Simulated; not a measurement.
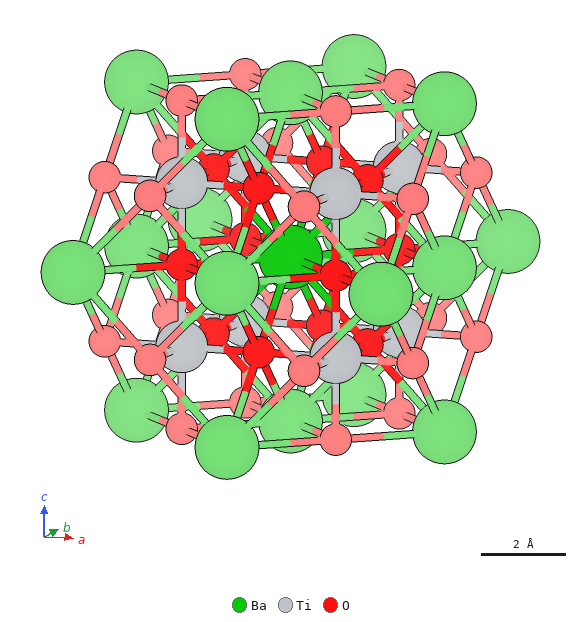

**Figure 1.** The structure as given in the input (ball-and-stick view of the cell of the calculation, seen slightly off an axis; neighbours outside the cell are drawn fainter).

**Geometry relaxation, with input and output: BaTiO3 (part 1 of 3)**

System: BaTiO3 (5 atoms in the cell).
Method: DFT, PBE, plane waves, PAW, no spin polarisation.

The structure derives from a Materials Project entry. Some settings of this run were made unusual or wrong on purpose.

### Input
```yaml
crystal:
  lattice:
    - [4.0076816357, 0.0, 0.0]
    - [0.0, 4.0076816357, 0.0]
    - [0.0, 0.0, 4.0076816357]
  atoms:
    - { symbol: Ba, position: [0.5, 0.5, 0.5] }
    - { symbol: Ti, position: [0.0, 0.0, 0.0] }
    - { symbol: O, position: [0.5, 0.0, 0.0] }
    - { symbol: O, position: [0.0, 0.5, 0.0] }
    - { symbol: O, position: [0.0, 0.0, 0.5] }
basis:
  ecutwfc: 420
kpoints:
  mp_grid: { grid: [8, 8, 8] }
hamiltonian:
  xc: pbe
scf:
  occupations: { method: gaussian, width: 0.02 }
  mixing: { algorithm: anderson, beta: 0.001, ndim: 1 }
  max_iter: 100
output:
  forces: true
  eigenvalues: true
  stress: true
relax:
  adjacent_minimum: "off"
  f_tol: 0.005
  max_steps: 80
  cell: { stress_tol: 0.05 }
```

Hardware: 1 thread of Arm Neoverse V2, 112 GiB of memory available, shared host.

Launched with:
```bash
dft run input.yaml --threads 1 --pin off --max-ram 2560MiB --backend cpu --events-out ev --progress --plain --runs-dir out
```

### The program's output
```
The last accepted step is kept in [file] (removed where the run ends without a failure and the disk answers)
Engine: dft, aarch64-unknown-linux-gnu
Pseudopotentials: kind: paw
Pseudopotential: Ba, paw, valence charge 10, recommended cutoff 420 eV (normal), Ba.paw
Pseudopotential: Ti, paw, valence charge 12, recommended cutoff 420 eV (normal), Ti.paw
Pseudopotential: O, paw, valence charge 6, recommended cutoff 420 eV (normal), O.paw
Functional definition: PBE
  parameter kappa = 0.804
  parameter beta = 0.06672455060314922
  exchange = pbe_x(kappa = kappa, mu = beta*pi^2/3)
  correlation = pbe_c(beta = beta)
Crystal: 5 atoms, lattice volume = 64.369 Å³
Basis set: ecut = 420 eV, 1237 PW (Γ), exchange–correlation on 54×54×54 points (8 copies of the dense FFT grid, shifted against one another)
Bands: 25, of which v1, the nominal top of the filled ones, is band 20 counted from 1 (19 counted from 0)
Symmetry: 48 space group operations
Space group: Pm-3m (ITA 221), of the structure as read, at distance tolerance 4.0e-5 Å
k-points: 35 of 512
Non-local potential: Ba, projectors of the file, l = 0: 3, l = 1: 2, l = 2: 2, l = 3: 2
Non-local potential: Ti, projectors of the file, l = 0: 3, l = 1: 2, l = 2: 3, l = 3: 1
Non-local potential: O, projectors of the file, l = 0: 2, l = 1: 2, l = 2: 1
PAW form: soft (Blöchl's): semilocal exchange-correlation on the pseudo side does not see the compensation charge
PAW one-centre angular grid: Ba, 194 points (default); XC on 64 Gauss nodes
PAW one-centre angular grid: Ti, 590 points (default); XC on 64 Gauss nodes
PAW one-centre angular grid: O, 110 points (default); XC on 64 Gauss nodes
Initial density: superposition of atomic densities (neutral atoms: chi_scale 0, normalization atom), corrected by the library's trained network
Initial wavefunctions: pseudopotential atomic-orbital guess
Functional: x = pbe(κ = 0.804, μ = 0.2195149727645171), c = pbe(β = 0.06672455060314922)
SCF iter   1: F=—  HF=-10159.563054 eV  |F-HF|=—  |Δ(HF+E_count)|=         —  Δρ=1.60e-3  dr2=8.56e-4  ethr=1.77e-3  ⟨swp⟩=6.3  Hψ=4396  notcnv=0
preconditioner: auto → Resta (q_TF=auto, 2.520 Å⁻¹)  ε∞=5.9  [insulator: Δε(μ)=1.789 eV  Ē_g=11.801 eV  σ=0.020 eV  W_gap=1.00  n_scr=18 (ndim 1)  ℏωp=26.2 eV  f_vac=0.000  D(μ)=0.00/eV (n_scr^D=0)  ε∞_Penn≈5.9]
SCF iter   2: F=—  HF=-10159.562987 eV  |F-HF|=—  |Δ(HF+E_count)|=   6.74e-5  Δρ=1.53e-3  dr2=7.05e-4  ethr=2.14e-6  ⟨swp⟩=2.0  Hψ=1806  notcnv=0  defer=9
SCF iter   3: F=—  HF=-10159.562987 eV  |F-HF|=—  |Δ(HF+E_count)|=   6.89e-7  Δρ=1.53e-3  dr2=7.02e-4  ethr=1.76e-6  ⟨swp⟩=1.0  Hψ=840  notcnv=0  defer=9
SCF iter   4: F=—  HF=-10159.562988 eV  |F-HF|=—  |Δ(HF+E_count)|=   9.79e-7  Δρ=1.53e-3  dr2=6.99e-4  ethr=1.76e-6  ⟨swp⟩=1.0  Hψ=840  notcnv=0  defer=9
SCF iter   5: F=—  HF=-10159.562990 eV  |F-HF|=—  |Δ(HF+E_count)|=   1.57e-6  Δρ=1.52e-3  dr2=6.96e-4  ethr=1.75e-6  ⟨swp⟩=1.0  Hψ=840  notcnv=0  defer=9
SCF iter   6: F=—  HF=-10159.562991 eV  |F-HF|=—  |Δ(HF+E_count)|=   1.31e-6  Δρ=1.52e-3  dr2=6.93e-4  ethr=1.74e-6  ⟨swp⟩=1.0  Hψ=840  notcnv=0  defer=9
SCF iter   7: F=—  HF=-10159.562993 eV  |F-HF|=—  |Δ(HF+E_count)|=   1.77e-6  Δρ=1.52e-3  dr2=6.91e-4  ethr=1.73e-6  ⟨swp⟩=1.0  Hψ=840  notcnv=0  defer=9
SCF iter   8: F=—  HF=-10159.562995 eV  |F-HF|=—  |Δ(HF+E_count)|=   1.48e-6  Δρ=1.52e-3  dr2=6.88e-4  ethr=1.73e-6  ⟨swp⟩=1.0  Hψ=840  notcnv=0  defer=9
SCF iter   9: F=—  HF=-10159.562996 eV  |F-HF|=—  |Δ(HF+E_count)|=   1.18e-6  Δρ=1.51e-3  dr2=6.85e-4  ethr=1.72e-6  ⟨swp⟩=1.0  Hψ=840  notcnv=0  defer=9
SCF iter  10: F=—  HF=-10159.562997 eV  |F-HF|=—  |Δ(HF+E_count)|=   1.07e-6  Δρ=1.51e-3  dr2=6.82e-4  ethr=1.71e-6  ⟨swp⟩=1.0  Hψ=840  notcnv=0  defer=9
SCF iter  11: F=—  HF=-10159.562998 eV  |F-HF|=—  |Δ(HF+E_count)|=   1.56e-6  Δρ=1.51e-3  dr2=6.79e-4  ethr=1.70e-6  ⟨swp⟩=1.0  Hψ=840  notcnv=0  defer=9
SCF iter  12: F=—  HF=-10159.563001 eV  |F-HF|=—  |Δ(HF+E_count)|=   2.53e-6  Δρ=1.51e-3  dr2=6.76e-4  ethr=1.70e-6  ⟨swp⟩=1.0  Hψ=840  notcnv=0  defer=9
SCF iter  13: F=—  HF=-10159.563003 eV  |F-HF|=—  |Δ(HF+E_count)|=   1.79e-6  Δρ=1.51e-3  dr2=6.73e-4  ethr=1.69e-6  ⟨swp⟩=1.0  Hψ=840  notcnv=0  defer=9
SCF iter  14: F=—  HF=-10159.563003 eV  |F-HF|=—  |Δ(HF+E_count)|=   6.51e-7  Δρ=1.50e-3  dr2=6.71e-4  ethr=1.68e-6  ⟨swp⟩=1.0  Hψ=841  notcnv=0  defer=9
SCF iter  15: F=—  HF=-10159.563005 eV  |F-HF|=—  |Δ(HF+E_count)|=   1.69e-6  Δρ=1.50e-3  dr2=6.68e-4  ethr=1.68e-6  ⟨swp⟩=1.0  Hψ=840  notcnv=0  defer=9
SCF iter  16: F=—  HF=-10159.563007 eV  |F-HF|=—  |Δ(HF+E_count)|=   1.59e-6  Δρ=1.50e-3  dr2=6.65e-4  ethr=1.67e-6  ⟨swp⟩=1.0  Hψ=841  notcnv=0  defer=9
SCF iter  17: F=—  HF=-10159.563009 eV  |F-HF|=—  |Δ(HF+E_count)|=   2.70e-6  Δρ=1.50e-3  dr2=6.62e-4  ethr=1.66e-6  ⟨swp⟩=1.0  Hψ=840  notcnv=0  defer=9
SCF iter  18: F=—  HF=-10159.563011 eV  |F-HF|=—  |Δ(HF+E_count)|=   1.84e-6  Δρ=1.50e-3  dr2=6.60e-4  ethr=1.66e-6  ⟨swp⟩=1.0  Hψ=841  notcnv=0  defer=9
SCF iter  19: F=—  HF=-10159.562994 eV  |F-HF|=—  |Δ(HF+E_count)|=   1.67e-5  Δρ=1.49e-3  dr2=6.57e-4  ethr=1.65e-6  ⟨swp⟩=1.0  Hψ=841  notcnv=0  defer=9
SCF iter  20: F=—  HF=-10159.562998 eV  |F-HF|=—  |Δ(HF+E_count)|=   3.76e-6  Δρ=1.49e-3  dr2=6.54e-4  ethr=1.64e-6  ⟨swp⟩=1.0  Hψ=840  notcnv=0  defer=9
SCF iter  21: F=—  HF=-10159.562999 eV  |F-HF|=—  |Δ(HF+E_count)|=   1.11e-6  Δρ=1.49e-3  dr2=6.51e-4  ethr=1.64e-6  ⟨swp⟩=1.1  Hψ=842  notcnv=0  defer=9
SCF iter  22: F=—  HF=-10159.563000 eV  |F-HF|=—  |Δ(HF+E_count)|=   1.09e-6  Δρ=1.49e-3  dr2=6.49e-4  ethr=1.63e-6  ⟨swp⟩=1.0  Hψ=841  notcnv=0  defer=9
SCF iter  23: F=—  HF=-10159.563002 eV  |F-HF|=—  |Δ(HF+E_count)|=   1.29e-6  Δρ=1.49e-3  dr2=6.46e-4  ethr=1.62e-6  ⟨swp⟩=1.0  Hψ=841  notcnv=0  defer=10
SCF iter  24: F=—  HF=-10159.563003 eV  |F-HF|=—  |Δ(HF+E_count)|=   1.51e-6  Δρ=1.48e-3  dr2=6.43e-4  ethr=1.62e-6  ⟨swp⟩=1.0  Hψ=841  notcnv=0  defer=10
SCF iter  25: F=—  HF=-10159.563004 eV  |F-HF|=—  |Δ(HF+E_count)|=   1.12e-6  Δρ=1.48e-3  dr2=6.41e-4  ethr=1.61e-6  ⟨swp⟩=1.0  Hψ=840  notcnv=0  defer=10
SCF iter  26: F=—  HF=-10159.563006 eV  |F-HF|=—  |Δ(HF+E_count)|=   1.72e-6  Δρ=1.48e-3  dr2=6.38e-4  ethr=1.60e-6  ⟨swp⟩=1.0  Hψ=840  notcnv=0  defer=10
SCF iter  27: F=—  HF=-10159.563008 eV  |F-HF|=—  |Δ(HF+E_count)|=   2.25e-6  Δρ=1.48e-3  dr2=6.36e-4  ethr=1.60e-6  ⟨swp⟩=1.1  Hψ=842  notcnv=0  defer=10
SCF iter  28: F=—  HF=-10159.563010 eV  |F-HF|=—  |Δ(HF+E_count)|=   1.42e-6  Δρ=1.48e-3  dr2=6.33e-4  ethr=1.59e-6  ⟨swp⟩=1.0  Hψ=840  notcnv=0  defer=10
SCF iter  29: F=—  HF=-10159.563011 eV  |F-HF|=—  |Δ(HF+E_count)|=   1.07e-6  Δρ=1.47e-3  dr2=6.30e-4  ethr=1.58e-6  ⟨swp⟩=1.1  Hψ=842  notcnv=0  defer=10
SCF iter  30: F=—  HF=-10159.563013 eV  |F-HF|=—  |Δ(HF+E_count)|=   1.82e-6  Δρ=1.47e-3  dr2=6.28e-4  ethr=1.58e-6  ⟨swp⟩=1.0  Hψ=840  notcnv=0  defer=10
SCF iter  31: F=—  HF=-10159.563786 eV  |F-HF|=—  |Δ(HF+E_count)|=   7.74e-4  Δρ=1.45e-3  dr2=6.04e-4  ethr=1.57e-6  ⟨swp⟩=4.6  Hψ=3738  notcnv=0
Mixer restart at iter 31: flushing history
iteration 31: the SCF's residuals had fallen too slowly under its mixing. It goes on by minimising its free energy, and can end on another state than longer mixing would; under `scf.algorithm: density_mixing` no SCF does so, but by `scf.convergence.dm_fallback`
SCF iter  32: F=—  HF=-10159.564256 eV  |F-HF|=—  |Δ(HF+E_count)|=   4.70e-4  Δρ=3.02e-4  dr2=6.51e-5  ethr=1.51e-6  ⟨swp⟩=3.7  Hψ=7080  notcnv=0
SCF iter  33: F=—  HF=-10159.564233 eV  |F-HF|=—  |Δ(HF+E_count)|=   2.31e-5  Δρ=1.37e-4  dr2=1.17e-5  ethr=1.63e-7  ⟨swp⟩=3.2  Hψ=3194  notcnv=0
SCF iter  34: F=—  HF=-10159.564230 eV  |F-HF|=—  |Δ(HF+E_count)|=   3.25e-6  Δρ=8.05e-5  dr2=4.09e-6  ethr=2.92e-8  ⟨swp⟩=2.4  Hψ=2723  notcnv=0
SCF iter  35: F=—  HF=-10159.564229 eV  |F-HF|=—  |Δ(HF+E_count)|=   7.25e-7  Δρ=8.33e-6  dr2=4.39e-8  ethr=2.50e-10  ⟨swp⟩=4.3  Hψ=3635  notcnv=0
SCF iter  36: F=-10159.564229 eV  HF=-10159.564229 eV  |F-HF|=5.24e-10  |Δ(HF+E_count)|=   1.47e-8  Δρ=1.06e-6  dr2=5.49e-10  ethr=1.10e-10  ⟨swp⟩=3.1  Hψ=2950  notcnv=0
SCF iter  37: F=-10159.564229 eV  HF=-10159.564229 eV  |F-HF|=5.28e-10  |Δ(HF+E_count)|=  3.64e-12  Δρ=1.06e-6  dr2=5.49e-10  ethr=1.37e-12  ⟨swp⟩=2.1  Hψ=2971  notcnv=0
SCF 1 converged in 37 iterations: F = -10159.564229 eV  dr2 = 5.49e-10
  greatest PAW one-centre occupation: 0.999 electrons in one spin orbital (limit 2), on the Ti atom at site 1 (counted from 0), in its partial waves of l = 0
relax step   1: F+E_penalty+E_count = -10159.56422894 eV  Δ(F+E_penalty+E_count) = +0.000e0 eV  max|allowed force component| = 3.513e-29 eV/Å  Δτ_max = 0.0000 Å  P = +1.439 GPa  Ω = 64.369 Å³  (37 SCF iters, dr2 threshold 1.00e-7 eV, accepted)
Crystal: 5 atoms, lattice volume = 64.950 Å³
Basis set: ecut = 420 eV, 1309 PW (Γ), exchange–correlation on 54×54×54 points (8 copies of the dense FFT grid, shifted against one another)
Initial density: handed on by an earlier stage of this run
Initial wavefunctions: those handed on with the density
iter 1 solved again at ethr=1.79e-6 eV; its pass at ethr=3.10e-3 eV (dr2=7.15e-4 eV) is discarded
```

The run behind this (5 atoms in its input) took 1.7 min of wall time on one thread of Arm Neoverse V2. The machine was shared, and the program was a development build.
